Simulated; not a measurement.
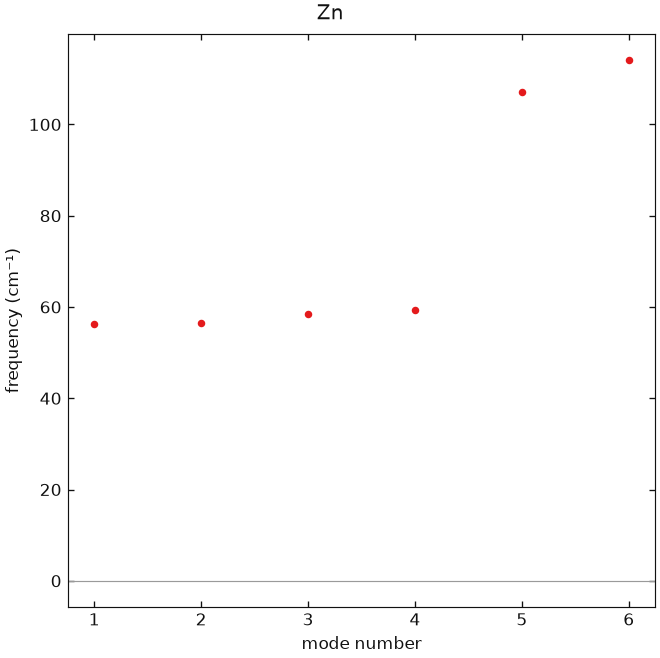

Plotted: zone-centre optical phonon frequencies (the three acoustic modes are left out) for Zn, space group C2/m (No. 12).

Structure:
```
Zn
1.0
     2.27629   -1.31342    0.00949
     2.27629    1.31342    0.00949
    -1.56702    0.00000    7.56173
Zn
3
Direct
  0.00000 0.00000 0.00000
  0.22216 0.22216 0.66558
  0.77784 0.77784 0.33442
```

How it was computed, with an electronic-structure code: harmonic phonon frequencies at the zone centre with atoms at rest in the given cell, without the long-range term of polar modes, the three translations left out, imaginary frequencies are negative; plane waves with PAW datasets, Γ-centred k mesh. Level: PBE, no spin polarisation.

wave cutoff 420 eV; k mesh 18×18×6; occupations Fermi–Dirac; smearing width 0.15 eV; volume relative to the relaxed cell 0.98; phonon method linear response.

Question: What do the frequencies say about stability?

Answer: No frequency is imaginary, so the structure is stable to these displacements (zone-boundary modes weren't tested here).

Question: Where does the highest mode lie?

Answer: The highest mode lies at 114.1 cm⁻¹.

Question: List the optical modes.

Answer: 56.2, 56.5, 58.5, 59.4, 107.2, 114.1 cm⁻¹.

Note: metal sensitive to the k mesh.

The PBE phonon run behind this took 3.5 min of wall time on one thread (processor not recorded). The program was a development build.
